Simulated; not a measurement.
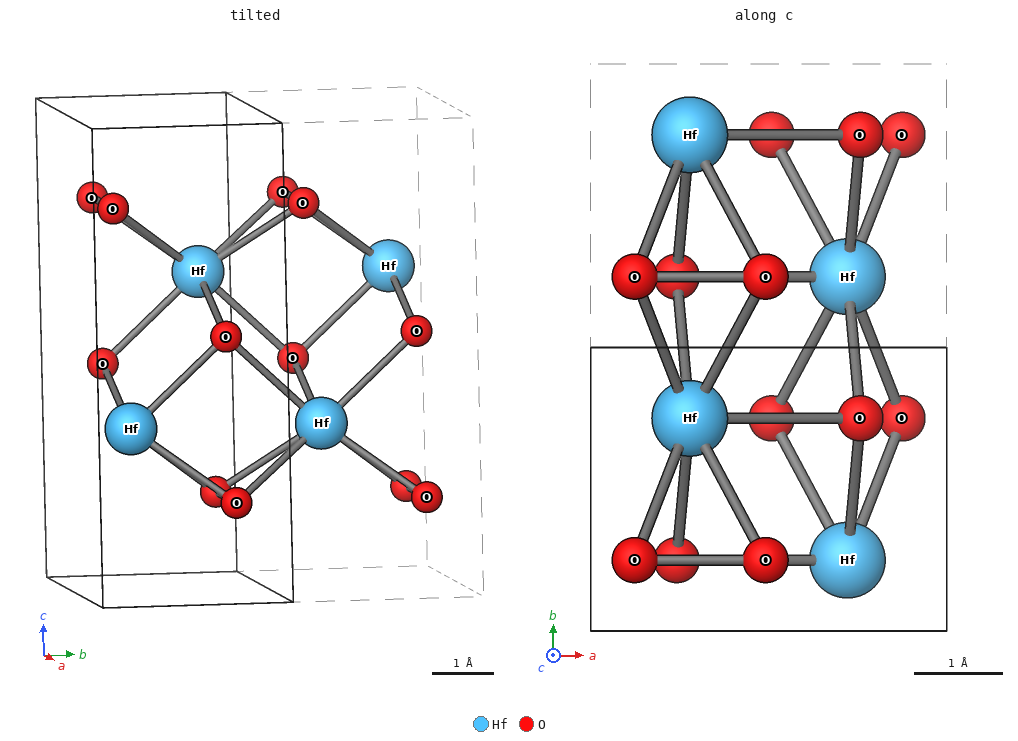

Drawn in the ball-and-stick manner and seen slightly off an axis and along the c axis. One conventional unit cell is drawn solid; the view covers 1×2×1 cells. Cell: a = 4.087 Å, b = 3.238 Å, c = 7.938 Å, α = 90.00°, β = 95.76°, γ = 90.00°.

Summary of the structure:

The formula is HfO3. The lattice is primitive monoclinic and the space group P2_1/m (No. 11). Counting shared atoms by their share gives 2 Hf, 6 O, or 8 atoms. The numbers of neighbours within bonding distance are Hf 8 and O 3 to 4 (mean 3.3). Some metal-metal contacts may not be counted.

Provenance: a structure listed in the Materials Project, with elements exchanged, so it need not be a known form of the compound. Earlier steps of the study may have refined or changed the cell and positions. It went into a calculation with the program.

Run time: the run behind this (8 atoms in its input, 2 SCF iterations) took 43 s (wall time) on 2 threads of Arm Neoverse V2, with a peak memory of 0.55 GiB. The host was shared, and the program was a development build.
